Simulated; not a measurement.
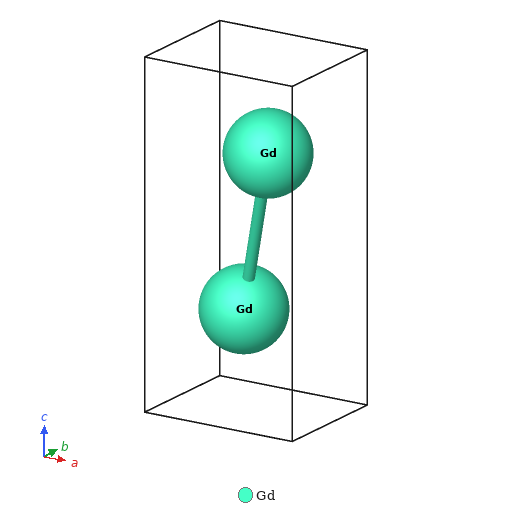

System: Gd, space group P6_3/mmc (No. 194). The picture shows the conventional cell.

Structure:
```cif
data_structure
_symmetry_space_group_name_H-M 'P 1'
_symmetry_Int_Tables_number 1
_cell_length_a 3.6360
_cell_length_b 3.6360
_cell_length_c 5.7826
_cell_angle_alpha 90.000
_cell_angle_beta 90.000
_cell_angle_gamma 120.000
_cell_volume 66.21
loop_
_atom_site_label
_atom_site_type_symbol
_atom_site_fract_x
_atom_site_fract_y
_atom_site_fract_z
_atom_site_occupancy
Gd1 Gd 0.66667 0.33333 0.75000 1
Gd2 Gd 0.33333 0.66667 0.25000 1
```

How it was computed, with an electronic-structure code: plane-wave DFT, collinear spins; energies at scaled volumes of the given cell, shape and fractions fixed, counted from the fit's minimum, third-order Birch-Murnaghan fit. Level: r2SCAN, collinear spin.

- k mesh: 8×8×5
- occupations: Fermi–Dirac
- smearing width: 0.05 eV
- potentials: built-in PAW
- wave cutoff: 500 eV
- density cutoff: 2000 eV

Predict the energy and pressure against volume. The volume takes the values 31.12, 31.78, 32.44, 33.10, 33.77, 34.43, 35.09 Å³/atom.

A third-order Birch–Murnaghan fit gives V0 = 33.84 Å³/atom, B0 = 38.5 GPa. The energy is 29.35 meV/atom at volume 31.12 Å³/atom and 5.31 meV/atom at 35.09 Å³/atom; the lowest computed point is at volume 33.77 Å³/atom (0.01 meV/atom). The pressure falls from 3.64 GPa at volume 31.12 Å³/atom to −1.32 GPa at 35.09 Å³/atom, and changes sign near 33.84 Å³/atom.

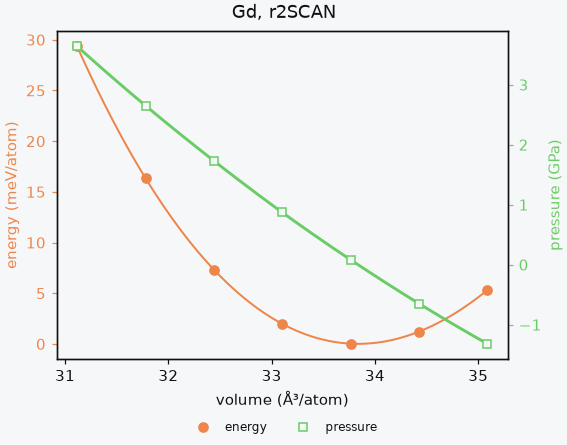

Keep in mind: state may lie high; the atomic fractions, and in a volume scan the shape, are frozen while scaling, which makes layered, chain and framework solids too stiff.

Run time: the r2SCAN equation of state behind this (2 atoms in its input) took 73 s of wall time on 2 threads of Intel Xeon Platinum 8488C (Sapphire Rapids). The host was shared, so the time is rough. The program was a development build.
